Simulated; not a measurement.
AlAs: several calculations on one system

Part 1: Relaxation

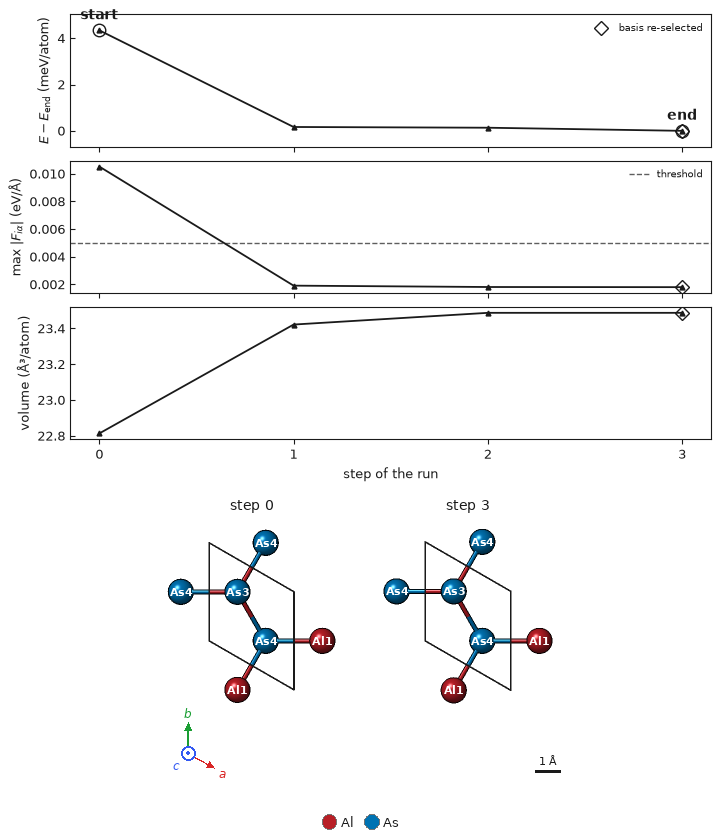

First and last geometry of a relaxation of a crystal of AlAs (set up in P6_3mc), with the history of the run. A ball-and-stick model of the cell of the calculation, seen along the c axis.

These are results of DFT PBE, scalar-relativistic, plane waves, PAW, not measurements. (plane-wave cutoff 420 eV; k-point mesh 12 × 12 × 4; occupations gaussian; smearing width 0.02 eV; no spin polarisation; cell and atoms relaxed; force threshold 0.005 eV/Å; at most 80 steps)

> Read the history and describe the run.

It converged. Over 2 accepted moves (3 points after the start) the energy falls by 4.3 meV per atom. The largest force component goes from 0.011 to 0.0018 eV/Å. Pressure: 2.10 GPa at the start and 0.02 GPa at the end. At 1 point the geometry stayed and the basis and grid were re-selected for the new cell (energy shift of 0.1 meV per atom at most each time). No atom moves by more than 0.005 Å relative to the cell. The drawn cell changes as follows: a = b 4.002 → 4.042 Å (+1.0 %), c 6.578 → 6.641 Å (+1.0 %); the volume changes by +3.0 %. Among the contacts that change: Al–As 2.454 → 2.478 Å, Al–As 2.464 → 2.488 Å. The space group stays P6_3mc (No. 186).

Part 2: Relaxation

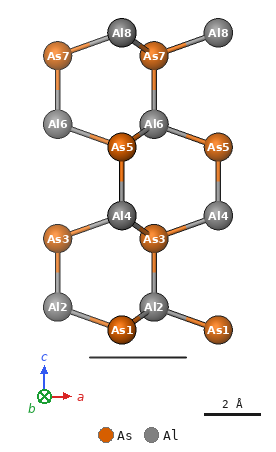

This is the input geometry for a relaxation of a slab of composition AlAs (cut from the P6_3mc phase). Style: ball-and-stick. Shown: the cell of the calculation, outlined in the plane, without the vacuum, along the b axis.

Case: (0 0 1) slab, atoms relaxed. The slab is the (0 0 1) face of AlAs.

These are results of DFT PBE, scalar-relativistic, plane waves, PAW, not measurements.

Input file:
```yaml
crystal:
  lattice:
    - [4.0416538574, 0.0, 0.0]
    - [-2.0208269287, 3.5001749138, 0.0]
    - [0.0, 0.0, 25.794495382]
  atoms:
    - { symbol: As, position: [0.3333333333, 0.6666666667, 0.2907597101] }
    - { symbol: Al, position: [0.6666666667, 0.3333333333, 0.3230432685] }
    - { symbol: As, position: [0.6666666667, 0.3333333333, 0.4194920506] }
    - { symbol: Al, position: [0.3333333333, 0.6666666667, 0.451775609] }
    - { symbol: As, position: [0.3333333333, 0.6666666667, 0.548224391] }
    - { symbol: Al, position: [0.6666666667, 0.3333333333, 0.5805079494] }
    - { symbol: As, position: [0.6666666667, 0.3333333333, 0.6769567315] }
    - { symbol: Al, position: [0.3333333333, 0.6666666667, 0.7092402899] }
basis:
  ecutwfc: 420
kpoints:
  mp_grid: { grid: [9, 9, 1] }
hamiltonian:
  xc: pbe
scf:
  occupations: { method: gaussian, width: 0.05 }
output:
  forces: true
  eigenvalues: true
  write_density: true
  write_potential: true
  elf: true
  volumetric_format: npy
relax:
  adjacent_minimum: "off"
  f_tol: 0.02
  max_steps: 60
efield:
  axis: 3
  dipole_correction: true
  ramp_width: 0.04
```

Run as
```bash
dft run input.yaml --threads 1 --pin off --max-ram 2560MiB --backend cpu --events-out ev --progress --plain --runs-dir out
```

Predict the outcome.

Answer. The energy falls by 78.6 meV per cell of the calculation in 3 geometry steps. Largest force component: 0.74 eV/Å at the start, 0.012 eV/Å at the end. The atom that moves furthest relative to the layer's centre is As7 (0.078 Å along the normal (+c)). By element the largest moves are As 0.078 Å, Al 0.068 Å. The lattice vectors keep their values. Near-neighbour distances that change, for instance: Al6–As7 2.488 → 2.592 Å, Al2–As3 2.488 → 2.574 Å, Al4–As5 2.488 → 2.559 Å, As7–Al8 2.478 → 2.433 Å. Among the angles between lasting bonds that change: Al6–As7–Al8 109.6° → 106.4°, As7–Al8–As7 109.3° → 112.4°, Al8–As7–Al8 109.3° → 112.4°. The run took 97 s on 1 thread of Intel(R) Xeon(R) Platinum 8259CL CPU @ 2.50GHz (Skylake/Cascade Lake), with other jobs on the host, peak memory 0.6 GiB.

Step by step:

```csv
step,"E − E(0), meV/atom","largest force component, eV/Å"
0,0.00,0.7359
1,-8.48,0.2588
2,-9.76,0.0333
3,-9.83,0.0121
```

The end point in the same view:

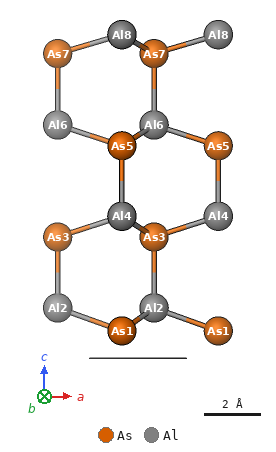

Part 3: A change

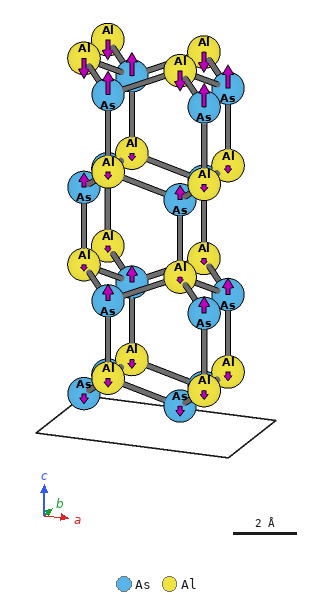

A (0 0 1) slab of AlAs as cut from the relaxed bulk. The purple arrows show how the atoms are displaced, magnified 10 times. Style: ball-and-stick. Shown: the 2 × 2 repeat of the cell, outlined in the plane, without the vacuum, slightly off an axis.

All numbers below come from DFT PBE, scalar-relativistic, plane waves, PAW. (plane-wave cutoff 420 eV; occupations gaussian; no spin polarisation) The k-mesh is chosen for each cell (12×12×4, 9×9×1). Smearing widths differ between the runs.

### Describe the change and its computed effect.

The atoms of the slab are relaxed at the bulk's in-plane cell. The surface energy (mean of the two faces) falls from 1.43 to 1.39 J/m². The top spacing, between the Al and As planes, goes from 0.83 to 0.69 Å (−17.5 %), the bottom one (As to Al) from 0.83 to 0.84 Å (+0.5 %). The cell doesn't change. An As atom moves most relative to the layer's centre: 0.078 Å along the normal (+c). By element the largest moves are As 0.078 Å, Al 0.068 Å. Near-neighbour distances before and after: Al–As 2.480 → 2.433 to 2.592 Å.
